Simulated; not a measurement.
**Se: one change and its effect**

System: Se (Pm-3m, 1 atom in the cell).
Method of the first run: Kohn-Sham DFT of a periodic cell, revPBE, built-in PAW, no spin polarisation.

The structure derives from a Materials Project entry. Text and figures count atoms from 1; the logs count them from 0 in places.

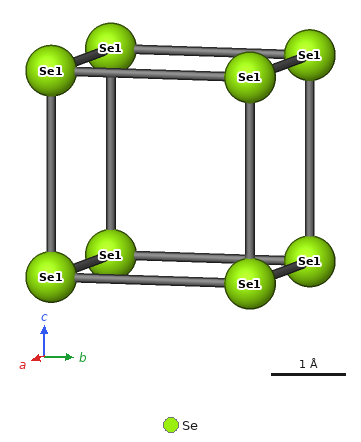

**Figure 1.** The structure as given in the input (ball-and-stick view of the cell of the calculation, seen slightly off an axis; atoms are numbered from 1 in the order of the input). An atom can appear more than once, as a periodic image.

Input file, the first run:
```yaml
crystal:
  lattice:
    - [2.81056302, 0.0, 0.0]
    - [0.0, 2.81056302, 0.0]
    - [0.0, 0.0, 2.81056302]
  atoms:
    - { symbol: Se, position: [0.0, 0.0, 0.0] }
hamiltonian:
  xc: revpbe
  pseudopotentials: { kind: paw }
kpoints:
  mp_grid: { grid: [9, 9, 9] }
scf:
  occupations: { method: fermi_dirac, width: 0.05 }
output:
  forces: true
  stress: true
  eigenvalues: true
relax:
  f_tol: 0.01
  max_steps: 40
  cell: { stress_tol: 0.05 }
```

Launched with:
```bash
dft run input.yaml --threads 2 --pin off --max-ram 5632MiB --backend cpu --events-out ev --progress --plain --runs-dir out
```

Hardware: 2 threads of Arm Neoverse V1, 24 GiB of memory available, shared host.

Output, shortened to warnings, some set-up lines, iterations and results (the first run):
```
Basis set: ecut = 420 eV, 461 PW (Γ), exchange–correlation on 40×40×40 points (8 copies of the dense FFT grid, shifted against one another)
Symmetry: 48 space group operations
k-points: 35 of 729
Initial density: superposition of atomic densities (neutral atoms: chi_scale 0, normalization atom), corrected by the library's trained network
[...]
SCF iter   1: F=—  HF=-5473.148202 eV  |F-HF|=—  |Δ(HF+E_count)|=         —  Δρ=1.87e-3  dr2=8.07e-4  ethr=1.77e-3  ⟨swp⟩=5.4  Hψ=2536  notcnv=0
SCF iter   2: F=—  HF=-5473.148722 eV  |F-HF|=—  |Δ(HF+E_count)|=   5.20e-4  Δρ=5.32e-4  dr2=4.20e-5  ethr=5.04e-6  ⟨swp⟩=2.0  Hψ=1111  notcnv=0  defer=5
SCF iter   3: F=—  HF=-5473.148730 eV  |F-HF|=—  |Δ(HF+E_count)|=   8.87e-6  Δρ=2.04e-4  dr2=1.30e-5  ethr=2.63e-7  ⟨swp⟩=2.2  Hψ=716  notcnv=0  defer=5
SCF iter   4: F=—  HF=-5473.148687 eV  |F-HF|=—  |Δ(HF+E_count)|=   4.38e-5  Δρ=5.92e-5  dr2=1.12e-6  ethr=8.10e-8  ⟨swp⟩=2.0  Hψ=695  notcnv=0  defer=5
SCF iter   5: F=-5473.148686 eV  HF=-5473.148686 eV  |F-HF|=3.82e-9  |Δ(HF+E_count)|=   5.75e-7  Δρ=7.14e-6  dr2=1.30e-8  ethr=7.02e-9  ⟨swp⟩=2.0  Hψ=693  notcnv=0  defer=5
[... 25 lines ...]
SCF iter   4: F=—  HF=-5473.159040 eV  |F-HF|=—  |Δ(HF+E_count)|=   6.60e-7  Δρ=4.96e-6  dr2=8.79e-9  ethr=9.30e-10  ⟨swp⟩=2.0  Hψ=687  notcnv=0
SCF iter   5: F=—  HF=-5473.159040 eV  |F-HF|=—  |Δ(HF+E_count)|=   1.20e-8  Δρ=1.82e-6  dr2=2.58e-10  ethr=5.49e-11  ⟨swp⟩=2.0  Hψ=701  notcnv=0
SCF iter   6: F=-5473.159040 eV  HF=-5473.159040 eV  |F-HF|=1.18e-11  |Δ(HF+E_count)|=   1.38e-9  Δρ=1.86e-7  dr2=8.36e-12  ethr=1.00e-12  ⟨swp⟩=3.8  Hψ=1850  notcnv=0
SCF 5 converged in 6 iterations: F = -5473.159040 eV  dr2 = 8.36e-12
relax step   5: F+E_penalty+E_count = -5473.15904010 eV  Δ(F+E_penalty+E_count) = -3.311e-5 eV  max|allowed force component| = 0.000e0 eV/Å  Δτ_max = 0.0000 Å  P = -0.009 GPa …
basis re-selected at this cell: Δ(F+E_penalty+E_count) = -3.311e-5 eV, ΔP = -0.004 GPa vs the last step (what re-selecting the basis moved, of the pressure what is left beyond the Pulay correction that the steps carried, after the strain that the cell walked since its last selection, with what the …
SCF converged after 6 iterations
Free energy (F): -5473.159040 eV
Harris-Foulkes:  -5473.159040 eV  (|F-HF|=1.18e-11)
Internal energy: -5473.152931 eV  (E = F + TS)
E sigma→0 (E₀):  -5473.155985 eV
Entropy (-TS):   -0.006109 eV (-6.109 meV/atom)
Fermi energy:    9.377715 eV
--- Per-component energies (eV) ---
  E_band       = -373.689318
  E_kinetic    = 116.014842
  E_local      = -2268.123697  (includes V_loc(G=0)·N_el)
  E_nonlocal   = -595.243808
  E_hartree    = 1126.069284
  E_xc         = -103.351427
  E_vxc        = -96.855848  (∫ρ·V_xc dr)
  E_paw        = -1916.120821  (= ΣΔE_a)
  E_vpaw       = 218.381134  (= ΣTr[D̂ρ^β])
  E_aug_tail   = -0.000585  (compensation charges beyond the density's cutoff)
  E_ewald      = -1832.199290
  E_core_change = -0.197430  (= ΣΔE_core)
  E_smearing   = -0.006109  (= −TS)
  E_closure    = -0.000000  (closes the sum)
  Σ components = -5473.159040   (vs F -5473.159040, Δ=0.00e0)
--- Forces (eV/Å), atoms counted from 1 ---
  atom   1  Se     0.00000000     0.00000000     0.00000000
  max |Σ_I F_I| component: 1.23e-32 eV/Å
--- Stress (GPa, compression-positive) ---
       -0.008705      -0.000000       0.000000
       -0.000000      -0.008705       0.000000
        0.000000       0.000000      -0.008705
  P = ⅓ Tr σ = -0.0087 GPa (-0.087 kbar)
--- Relaxed structure (4 steps of the walk, 4 accepted, 1 SCFs on fresh bases) ---
  F+E_penalty+E_count = -5473.15904010 eV   max|allowed force component| = 0.000e0 eV/Å   (the final SCF, on the basis selected at the relaxed cell)
  cell:  # Å, volume = 23.2532 Å³
    - [2.854262627830422, -9.790143883968448e-34, 1.0271626370065257e-33]
    - [-9.790143883968448e-34, 2.854262627830422, 1.6049416203226965e-35]
    - [7.703719777548943e-34, 1.6049416203226965e-35, 2.854262627830422]
  atoms:
    - { symbol: Se, position: [0.0, 0.0, 0.0] }
```

For the second run the input was changed thus:
```diff
-  xc: revpbe
+  xc: rpbe
```

What does this change do to the results?

The total energies belong to different methods, so their difference says nothing on which is more stable or more accurate. The volume per atom goes from 23.25 to 23.43 Å³. The functional changes from revPBE to RPBE. The SCF takes 26 iterations over all geometry steps against 25.

Output, shortened to warnings, some set-up lines, iterations and results (the second run):
```
Basis set: ecut = 420 eV, 461 PW (Γ), exchange–correlation on 40×40×40 points (8 copies of the dense FFT grid, shifted against one another)
Symmetry: 48 space group operations
k-points: 35 of 729
Initial density: superposition of atomic densities (neutral atoms: chi_scale 0, normalization atom), corrected by the library's trained network
[...]
SCF iter   1: F=—  HF=-5474.862001 eV  |F-HF|=—  |Δ(HF+E_count)|=         —  Δρ=2.10e-3  dr2=9.10e-4  ethr=1.77e-3  ⟨swp⟩=5.4  Hψ=2536  notcnv=0
SCF iter   2: F=—  HF=-5474.862719 eV  |F-HF|=—  |Δ(HF+E_count)|=   7.18e-4  Δρ=5.89e-4  dr2=5.34e-5  ethr=5.69e-6  ⟨swp⟩=2.0  Hψ=1114  notcnv=0  defer=5
SCF iter   3: F=—  HF=-5474.862723 eV  |F-HF|=—  |Δ(HF+E_count)|=   3.81e-6  Δρ=2.35e-4  dr2=1.75e-5  ethr=3.34e-7  ⟨swp⟩=2.2  Hψ=716  notcnv=0  defer=5
SCF iter   4: F=—  HF=-5474.862677 eV  |F-HF|=—  |Δ(HF+E_count)|=   4.51e-5  Δρ=8.02e-5  dr2=2.27e-6  ethr=1.10e-7  ⟨swp⟩=2.0  Hψ=695  notcnv=0  defer=5
SCF iter   5: F=—  HF=-5474.862676 eV  |F-HF|=—  |Δ(HF+E_count)|=   1.36e-6  Δρ=1.11e-5  dr2=3.90e-8  ethr=1.42e-8  ⟨swp⟩=2.0  Hψ=692  notcnv=0  defer=5
[... 26 lines ...]
SCF iter   5: F=—  HF=-5474.876587 eV  |F-HF|=—  |Δ(HF+E_count)|=   1.30e-8  Δρ=2.49e-6  dr2=5.09e-10  ethr=1.36e-10  ⟨swp⟩=2.0  Hψ=702  notcnv=0
SCF iter   6: F=—  HF=-5474.876587 eV  |F-HF|=—  |Δ(HF+E_count)|=   3.01e-9  Δρ=3.06e-7  dr2=2.81e-11  ethr=3.18e-12  ⟨swp⟩=2.1  Hψ=534  notcnv=0
SCF iter   7: F=-5474.876587 eV  HF=-5474.876587 eV  |F-HF|=0.00e0  |Δ(HF+E_count)|=  2.64e-11  Δρ=2.92e-8  dr2=1.10e-13  ethr=1.00e-12  ⟨swp⟩=4.9  Hψ=1484  notcnv=0
SCF 5 converged in 7 iterations: F = -5474.876587 eV  dr2 = 1.10e-13
relax step   5: F+E_penalty+E_count = -5474.87658722 eV  Δ(F+E_penalty+E_count) = -3.165e-5 eV  max|allowed force component| = 0.000e0 eV/Å  Δτ_max = 0.0000 Å  P = -0.011 GPa …
basis re-selected at this cell: Δ(F+E_penalty+E_count) = -3.165e-5 eV, ΔP = -0.004 GPa vs the last step (what re-selecting the basis moved, of the pressure what is left beyond the Pulay correction that the steps carried, after the strain that the cell walked since its last selection, with what the …
SCF converged after 7 iterations
Free energy (F): -5474.876587 eV
Harris-Foulkes:  -5474.876587 eV  (|F-HF|=0.00e0)
Internal energy: -5474.870603 eV  (E = F + TS)
E sigma→0 (E₀):  -5474.873595 eV
Entropy (-TS):   -0.005985 eV (-5.985 meV/atom)
Fermi energy:    9.279296 eV
--- Per-component energies (eV) ---
  E_band       = -374.924364
  E_kinetic    = 115.865106
  E_local      = -2275.226969  (includes V_loc(G=0)·N_el)
  E_nonlocal   = -595.709860
  E_hartree    = 1128.982234
  E_xc         = -103.322304
  E_vxc        = -96.739323  (∫ρ·V_xc dr)
  E_paw        = -1917.698842  (= ΣΔE_a)
  E_vpaw       = 218.922810  (= ΣTr[D̂ρ^β])
  E_aug_tail   = -0.000594  (compensation charges beyond the density's cutoff)
  E_ewald      = -1827.484775
  E_core_change = -0.274599  (= ΣΔE_core)
  E_smearing   = -0.005985  (= −TS)
  E_closure    = -0.000000  (closes the sum)
  Σ components = -5474.876587   (vs F -5474.876587, Δ=0.00e0)
--- Forces (eV/Å), atoms counted from 1 ---
  atom   1  Se    -0.00000000     0.00000000     0.00000000
  max |Σ_I F_I| component: 1.85e-32 eV/Å
--- Stress (GPa, compression-positive) ---
       -0.010951       0.000000      -0.000000
        0.000000      -0.010951      -0.000000
       -0.000000      -0.000000      -0.010951
  P = ⅓ Tr σ = -0.0110 GPa (-0.110 kbar)
--- Relaxed structure (4 steps of the walk, 4 accepted, 1 SCFs on fresh bases) ---
  F+E_penalty+E_count = -5474.87658722 eV   max|allowed force component| = 0.000e0 eV/Å   (the final SCF, on the basis selected at the relaxed cell)
  cell:  # Å, volume = 23.4336 Å³
    - [2.8616260085961542, -3.370377402677662e-34, -5.055566104016494e-34]
    - [-3.370377402677662e-34, 2.8616260085961542, 0.0]
    - [-5.055566104016494e-34, 0.0, 2.8616260085961542]
  atoms:
    - { symbol: Se, position: [0.0, 0.0, 0.0] }
```

The two runs side by side:

| quantity | the first run | the second run |
| --- | --- | --- |
| outcome | converged | converged |
| free energy per atom (eV) | −5473.1590 | −5474.8766 |
| energy per atom, smearing taken to zero (eV) | −5473.1560 | −5474.8736 |
| gap on the mesh (eV) | 0.00 | 0.00 |
| pressure (GPa) | −0.01 | −0.01 |
| volume per atom (Å³) | 23.25 | 23.43 |
| largest force (eV/Å) | 0.000 | 0.000 |
| SCF iterations | 25 | 26 |
| irreducible k-points | 35 | 35 |
| wall time (shared host) | 2.3 s | 2.3 s |

For both runs: Points of doubt noted for this run: forces on files of another functional.
